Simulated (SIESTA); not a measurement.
# CSO: 7 runs along one coordinate

System: CSO (3 atoms in the cell).
Method: Kohn-Sham DFT of a periodic cell, PBEsol, PseudoDojo 0.4 standard, converted to PSML, no spin polarisation (SIESTA 5.4.2).

The 7 runs differ only in the geometry, by an even scaling of the cell at fixed fractional positions. The structure derives from a Materials Project entry.

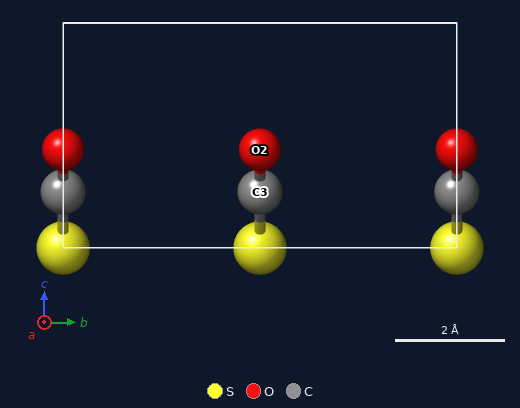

Figure 1. The structure of run 4 (ball-and-stick view of the cell 2 times as large as that of the calculation, set on its symmetry axes, along the a axis; atoms are numbered from 1 in the order of the input). An atom can appear more than once, as a periodic image.

**Input of run 4**
```
SystemName                      CSO
SystemLabel                     CSO
NumberOfSpecies                 3
NumberOfAtoms                   3
%block ChemicalSpeciesLabel
  1  16 S
  2   8 O
  3   6 C
%endblock ChemicalSpeciesLabel

LatticeConstant                 1.0 Ang
%block LatticeVectors
     2.6007160000    -3.6278610000     0.0000000000
     2.6007160000     3.6278610000     0.0000000000
    -0.9309900000     0.0000000000     4.1416230000
%endblock LatticeVectors
AtomicCoordinatesFormat         Fractional
%block AtomicCoordinatesAndAtomicSpecies
     0.3116820000     0.3116820000     0.9985050000  1  S
     0.7837420000     0.7837420000     0.4364290000  2  O
     0.5803870000     0.5803870000     0.2483450000  3  C
%endblock AtomicCoordinatesAndAtomicSpecies

%block kgrid.MonkhorstPack
    7   0   0  0.0
    0   7   0  0.0
    0   0   7  0.0
%endblock kgrid.MonkhorstPack
XC.Functional                   GGA
XC.Authors                      PBEsol
PAO.BasisSize                   DZP
PAO.EnergyShift                 0.003 Ry
Mesh.Cutoff                     800 Ry
OccupationFunction              FD
ElectronicTemperature           0.05 eV
MaxSCFIterations                120
SCF.MustConverge                false
SCF.Mixer.Method                Pulay
SCF.Mixer.Weight                0.25
SCF.Mixer.History               8
SCF.DM.Tolerance                5.0e-05
SCF.H.Tolerance                 1.0e-03 eV
WriteForces                     true
Charge.Mulliken                 end
```

Command:
```bash
siesta CSO.fdf > CSO.out 2>&1
```

Lattice vectors (Å) and fractional positions of run 4:
```
   2.600716   -3.627861    0.000000
   2.600716    3.627861    0.000000
  -0.930990    0.000000    4.141623
S   0.311682  0.311682  0.998505
O   0.783742  0.783742  0.436429
C   0.580387  0.580387  0.248345
```

Run 2 differs from it as follows:
```diff
-     2.6007160000    -3.6278610000     0.0000000000
-     2.6007160000     3.6278610000     0.0000000000
-    -0.9309900000     0.0000000000     4.1416230000
+     2.5655668804    -3.5788298409     0.0000000000
+     2.5655668804     3.5788298409     0.0000000000
+    -0.9184075116     0.0000000000     4.0856482600
```

**Results, with one run withheld**

```tsv
run	volume per atom (Å³)	free energy per atom, from the lowest run given (meV)	pressure (GPa)	gap on the mesh (eV)
1	24.488	46.75	6.83	5.13
2	25.009	?	?	?
3	25.530	13.58	3.48	5.01
4	26.051	4.68	2.02	4.96
5	26.572	0.29	0.70	4.90
6	27.093	0.00	−0.50	4.84
7	27.614	3.43	−1.59	4.79
```

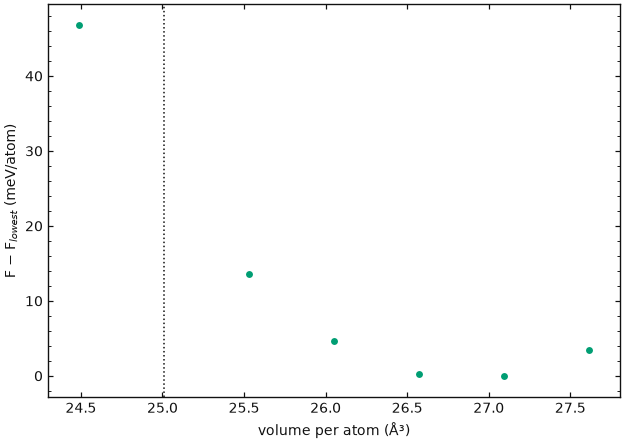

Figure 2. Free energy per atom of the runs given; the dotted line marks run 2.

What should run 2 give?

A cubic polynomial in V^(−2/3) (the Birch–Murnaghan form), fitted to the 6 runs given, misses them by under 0.01 meV per atom. With x = V^(−2/3) − 0.11339 Å⁻², it reads F = 3.0858 + 3580.8 x + 9.3103e+05 x² − 4.9517e+05 x³ (meV per atom). At run 2 it gives 27.43 meV per atom, and the run itself gives 27.44. The slope of the fit gives a pressure −dF/dV of 5.07 GPa there, and the run prints 5.08 GPa. The fit has its minimum at 26.870 Å³ per atom, where V d²F/dV² gives 61.5 GPa. Cell shape and fractional positions are held, so this is the stiffness under even scaling; the relaxed bulk modulus wasn't computed and can be far lower in a crystal of layers, chains or molecules like this one. The gap on the mesh goes, without turning, from 5.13 eV in run 1 to 4.79 eV in run 7; run 2 has 5.07 eV. These are gaps of this functional on this mesh, which can miss the band edges; they aren't the measured gap.

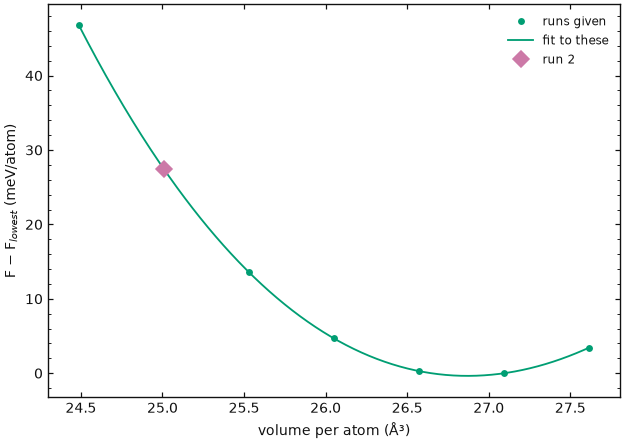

Figure 3. The fit and the withheld run.

**Some lines of the output (run 2)**
```
[...]
outcell: Cell volume (Ang**3)        :     75.0266
stepf: Fermi-Dirac step function
siesta: Etot    =      -908.615317
siesta: FreeEng =      -908.615317
        iscf     Eharris(eV)        E_KS(eV)     FreeEng(eV)     dDmax    Ef(eV) dHmax(eV)
siesta: E_KS(eV) =             -909.6962
siesta: E_KS - E_eggbox =      -909.6962
siesta: Etot    =      -909.696235
siesta: FreeEng =      -909.696235
siesta:         Fermi =      -4.466466
siesta: Cell volume =         75.026616 Ang**3
    Orbital volume contribution        =           1.442096 eV
```

Notes: Points of doubt noted for this run: mulliken charges of long orbitals. With a small basis of atomic orbitals these values can differ much from converged plane-wave results.

Run times: 7 timed runs behind this (PBEsol single point; inputs of 3 atoms) took 19 to 22 s of wall time each (median 20 s), on one thread of Arm Neoverse V2. Launch command of the longest: `siesta < CSO.fdf > CSO.out 2>&1`. The hosts were shared with other jobs.
